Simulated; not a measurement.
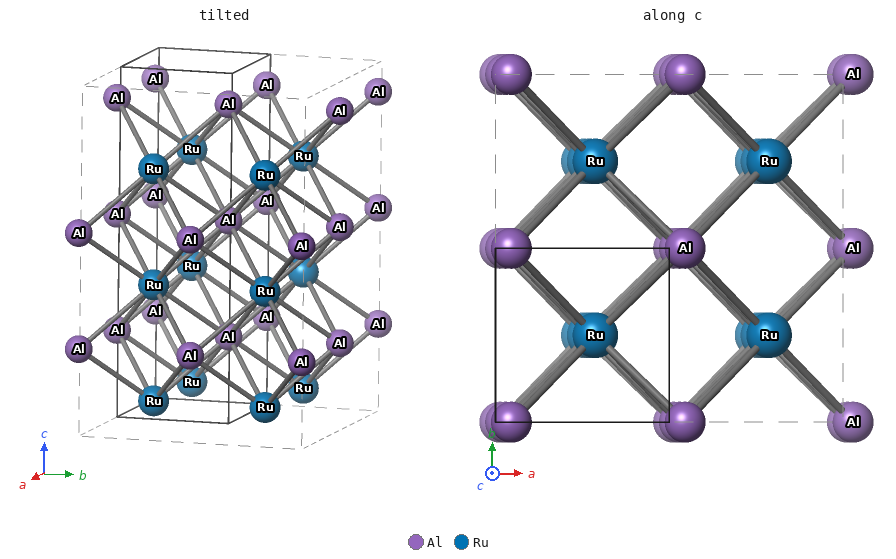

The figure gives a ball-and-stick picture of the atoms, viewed slightly off an axis and along the c axis. The drawing covers 2×2×1 cells, and the solid lines enclose one conventional unit cell.

Summary of the structure:

- The structure is one of AlRu.
- The structure has Pm (No. 6) symmetry and a primitive monoclinic lattice.
- The cell holds 6 atoms (3 Al, 3 Ru), Z = 3.
- Each Al is bonded to eight Ru in a distorted cubic arrangement. Each Ru has eight Al in a distorted cubic arrangement. Some metal-metal contacts may not be counted.
- The bonds build a three-dimensional framework.

The model was built from a structure as deposited in the Crystallography Open Database. The cell was then strained or its atoms displaced on purpose. An electronic-structure calculation with the program was run on it.

At this level of theory the cell isn't at rest (force components up to 1.2 eV/Å), so its distances can differ from those at equilibrium, the more so the softer the solid.

Cost: the PBE single point behind this (6 atoms in its input) took 68 s on 2 threads of Arm Neoverse V2, with a peak memory of 1.6 GiB. Launch command: `dft run input.yaml --threads 2 --pin off --max-ram 5120MiB --backend cpu --events-out ev --progress --plain --runs-dir out`. The host was shared with other jobs. The program was a development build.
